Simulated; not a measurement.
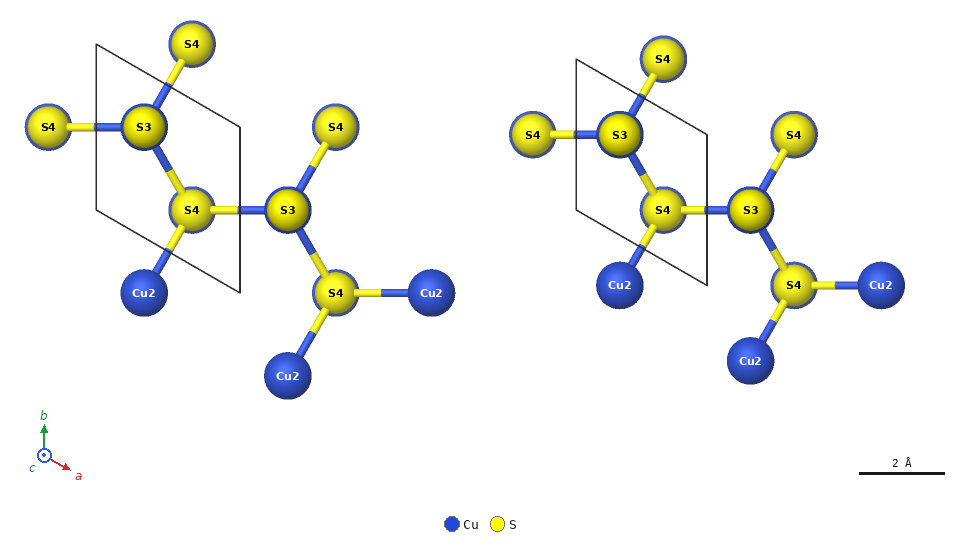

Two geometries of a crystal of CuS (a generated structure, set up in P6_3mc) (coarse preliminary run), drawn at one scale. One is the start of a relaxation, the other its converged end. A ball-and-stick model of the cell of the calculation, repeated 2 × 1 × 1 with one cell outlined, seen along the c axis.

Theory: DFT PBEsol, scalar-relativistic, plane waves, PAW. Settings: plane-wave cutoff 420 eV; k-point mesh 6 × 6 × 4; occupations gaussian; smearing width 0.1 eV; no spin polarisation; cell and atoms relaxed; force threshold 0.05 eV/Å; at most 60 steps.

Q: Which geometry has the lower energy?

A: The right one is the relaxed one. Case: Mg → Cu on all its sites, cell and atoms relaxed. The largest moves relative to the cell, 0.061 Å, are those of Cu and S atoms. By element the largest moves are Cu 0.061 Å, S 0.061 Å. Cell: a = b 3.930 → 3.575 Å (−9.0 %), c 6.259 → 6.088 Å (−2.7 %). Volume −19.5 %. Near-neighbour distances that change, for instance: Cu–S 2.394 → 2.207 Å, Cu–S 2.386 → 2.227 Å. Bond angles that change, for instance: Cu–S–Cu 110.9° → 106.8°, S–Cu–S 110.9° → 106.8°, S–Cu–S 108.0° → 112.1°. The space group stays P6_3mc (No. 186). The energy falls by 0.821 eV per cell of the calculation in 4 accepted moves (5 points after the start). Largest force component: 0.19 eV/Å at the start, 0.013 eV/Å at the end. Pressure: −12.49 GPa at the start and −0.06 GPa at the end. The SCF was repeated once at an unchanged geometry on a basis and grid sized afresh for the cell, which shifted the energy by 4.3 meV per cell of the calculation at most. Cost: 35 s on 1 thread of Arm Neoverse V1, on a shared host, peak memory 0.34 GiB.
